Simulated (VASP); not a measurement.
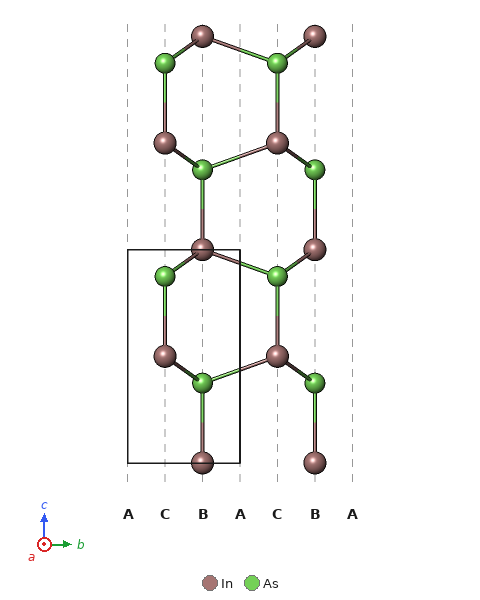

Projection along an edge of the hexagonal mesh, stacking direction c upwards. The dashed lines mark the three columns A (0, 0), B (1/3, 2/3) and C (2/3, 1/3). The sequence starts with the first layer at or above the cell's origin.

InAs. Coordinates: coordinates from a relaxation with VASP Kohn-Sham DFT of a periodic cell, PBE, VASP PAW PBE potentials, materialsproject (VASP 6.6.1).

Read off the stacking sequence over one period.

Answer. In(B) – As(B) – In(C) – As(C) (four layers in 7.18 Å).

How are the As layers alone stacked?

Answer. As layers alone: BC, the hexagonal close-packed type.

Which positions between or in the As layers do the other atoms fill?

Answer. In: two tetrahedral sites, counted in one hexagonal cell.

What short polytype symbol fits?

Answer. Polytype symbol 2H, the symbol of a tetrahedral polytype (number of double layers in the repeat and lattice).

Heights of the layers:

```csv
layer,atoms (column),height (Å),to next (Å)
1,In(B),0.00,2.69
2,As(B),2.69,0.90
3,In(C),3.59,2.69
4,As(C),6.28,0.90
```

Time and hardware: the PBE cell relaxation behind this (4 atoms in its input) took 2.1 min (wall time) on one MPI rank of Intel Xeon 6975P-C (Granite Rapids). Command: `mpirun -np 1 vasp_std > vasp.out`. The host was shared with other jobs.
